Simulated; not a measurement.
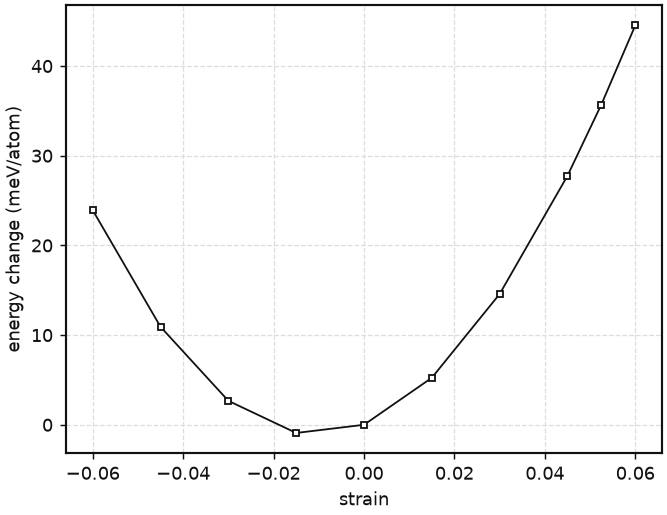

Plotted: energy change against strain.

How it was computed, with an electronic-structure code: homogeneous strain of a crystal along one Voigt pattern with engineering shear, fractional coordinates fixed, by plane-wave density functional theory with PAW datasets, free energies less that of the undisturbed cell, pressure positive in compression; scalar-relativistic. Level: PBEsol, no spin polarisation.

For which of these solids was it computed?
A. NaHF₂, R-3m (No. 166), 12.0 Å³/atom, strain pattern [0, 0, 0, 1, 0, 0]
B. Hf, Fm-3m (No. 225), 21.9 Å³/atom, strain pattern [0, 0, 1, 0, 0, 0]
C. Li, Im-3m (No. 229), 21.4 Å³/atom, strain pattern [0, 0, 0, 1, 0, 0]

B, Hf: energy change from −0.91 meV/atom to 44.53 meV/atom. The others give: NaHF₂, energy change from 0.00 meV/atom to 1.57 meV/atom; Li, energy change from 0.00 meV/atom to 7.34 meV/atom.

For Hf, limits of the calculation: reference crystal is not relaxed.

For Li, limits of the calculation: reference crystal is not relaxed.

For NaHF₂, limits of the calculation: reference crystal is not relaxed.

Cost: 29 of the runs behind this (PBEsol single point) took 1.9 to 20 s of wall time each (median 10 s), on one thread of Arm Neoverse V1 or Arm Neoverse V2. The hosts were shared, so the times are rough. The program was a development build.
